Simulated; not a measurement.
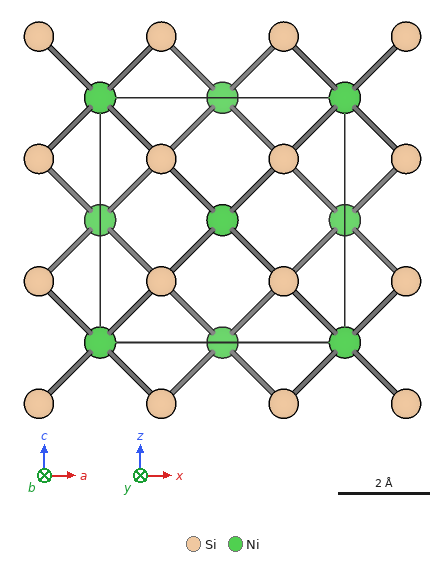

A crystal of Si$_{2}$Ni (Fm-3m): the ratio of the cell's length along z to its lengths across, counted as 1 for the reference, is changed at fixed volume (a tetragonal or Bain path), with the atoms kept at their fractional coordinates. x, y and z are the Cartesian axes of the input. The picture shows the reference cell. The picture is a ball-and-stick view of the conventional cell (4 times the calculation's cell), seen along the b axis. Lengths and directions refer to the drawn axes.

All numbers below come from DFT PBEsol, scalar-relativistic, plane waves, PAW. Set-up: plane-wave cutoff 420 eV; k-point mesh 18 × 18 × 18; occupations gaussian; smearing width 0.15 eV; no spin polarisation. Energies (free energies at the smearing named) are counted from the relaxed crystal.

Input
```yaml
crystal:
  lattice:
    - [0.0, 2.6957048548, 2.6957048548]
    - [2.6957048548, 0.0, 2.6957048548]
    - [2.6957048548, 2.6957048548, 0.0]
  atoms:
    - { symbol: Si, position: [0.25, 0.25, 0.25] }
    - { symbol: Si, position: [0.75, 0.75, 0.75] }
    - { symbol: Ni, position: [0.0, 0.0, 0.0] }
basis:
  ecutwfc: 420
kpoints:
  mp_grid: { grid: [18, 18, 18] }
hamiltonian:
  xc: pbesol
scf:
  occupations: { method: gaussian, width: 0.15 }
output:
  forces: true
  stress: true
  eigenvalues: true
```

Launched with:
```bash
dft run input.yaml --threads 1 --pin off --max-ram 2560MiB --backend cpu --events-out ev --progress --plain --runs-dir out
```

Q: Predict the energy profile (the relative ratio: 0.707, 0.850, 1.000, 1.200, 1.414).

A:
```tsv
axial ratio over its reference value	E − E(ref) (meV/atom)
0.707	456
0.850	54
1.000	0
1.200	67
1.414	268
```

The lowest computed point lies at the relative ratio 1.00 (0 meV/atom). The distortion takes the space group from Fm-3m to I4/mmm. At the relative ratio 1.414 the cell of the drawing goes a 5.391 → 4.803 Å, b 5.391 → 4.803 Å, c 5.391 → 6.792 Å.

The computed profile:

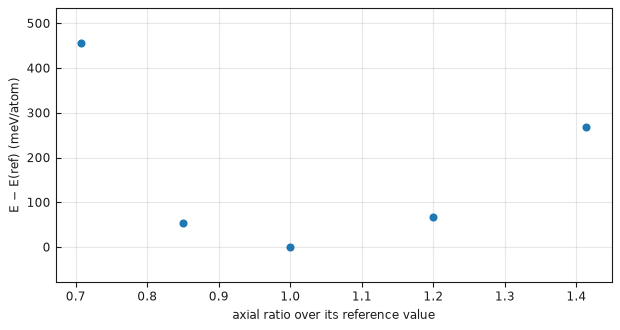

Time and hardware: 5 of the runs behind this (PBEsol single point; inputs of 3 atoms) needed 6.5 to 23 s of wall time each (median 17 s), on one thread of Intel Xeon Platinum 8259CL (Skylake/Cascade Lake). The hosts were shared, so the times are rough. The program was a development build.
